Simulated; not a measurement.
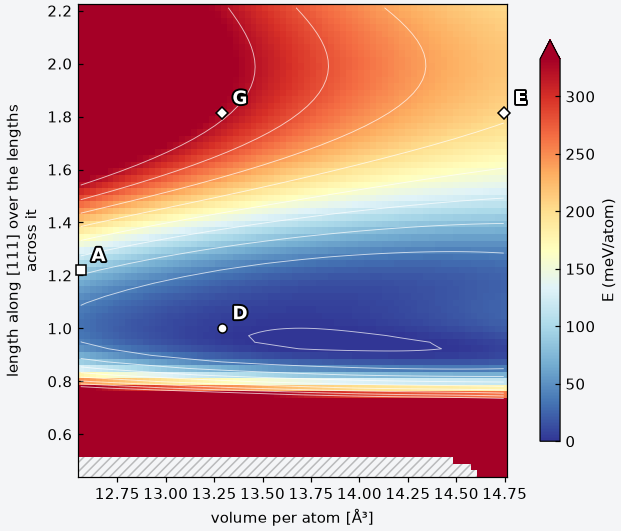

Zn (Im-3m, No. 229; 1 atom in the cell). 
- The energy is mapped over volume and the cell's shape.
- The first coordinate is: volume per atom; the second: length along [111] over the lengths across it, relative to the cubic cell.
- Nothing is relaxed (symmetry fixes all fractional coordinates).
- The scan uses a 7 × 9 grid. At 6 points there is no value (left out of the scan, as a rule where atoms come close).
- Points are written as (first, second).
- Energies are in meV/atom, from the lowest grid point.
- These are results of an electronic-structure code, DFT LDA, scalar-relativistic, plane waves, PAW, not measurements. Settings: cutoff 520 eV, k-mesh 22×22×22, gaussian smearing 0.15 eV, no spin polarisation.

Drawn: a smooth colour map with a few white contour lines, one colour for all values above the top of the scale, hatched blanks where no value was computed, lettered points. Between grid points the surface is interpolated.

Question: Is G the lowest point of the computed grid?

Answer: No. G lies 326 meV/atom above the lowest grid point, which is at (13.653 Å³, 1.000) [bcc].

Question: Which space group has the cell at each letter?

Answer: A: R-3m; D: Im-3m; E: R-3m; G: R-3m.

The run behind this took 19 min (wall time) on one thread of Arm Neoverse N1. Launch command: `dft run input.yaml --threads 1 --pin off --max-ram 2048MiB --backend cpu --events-out ev --progress --plain --runs-dir out`. The host was shared, so the time is rough. The program was a development build.
